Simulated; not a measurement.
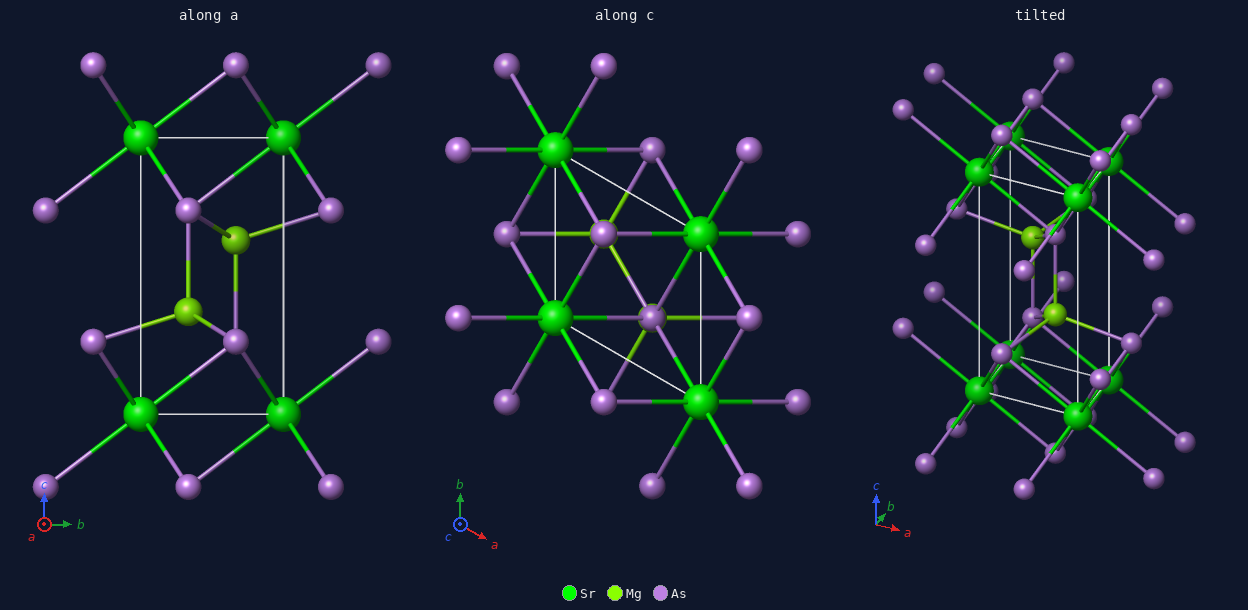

Structure drawing (ball-and-stick), viewed along the a axis, along the c axis and slightly off an axis. Lines trace the edges of the conventional unit cell. A few atoms beyond the faces are included. Cell: a = 4.417 Å, b = 4.417 Å, c = 7.415 Å, α = 90.00°, β = 90.00°, γ = 120.00°.

State composition, symmetry and coordination.

Chemical formula SrMg2As2. It is primitive hexagonal, space group P-3m1 (No. 164). The arrangement is known as CaAl₂Si₂ type. The cell holds 5 atoms (1 Sr, 2 Mg, 2 As), Z = 1. The neighbours of Sr are six As in an octahedral arrangement at about 3.2 Å. Mg bonds to four As in a tetrahedral arrangement at about 2.7 Å. Each As atom has four Mg and three Sr (about 2.7 Å to Mg, 3.2 Å to Sr) around it. With all bonds counted the structure is a three-dimensional framework. Leaving out the bonds to Sr, what remains is MgAs layers parallel to (001).

Provenance: a structure listed in the Materials Project. Earlier steps of the study may have refined or changed the cell and positions. An electronic-structure calculation with the program was run on it.

The PBE single point behind this (5 atoms in its input) took 11 s of wall time on one thread (processor not recorded). The program was a development build.
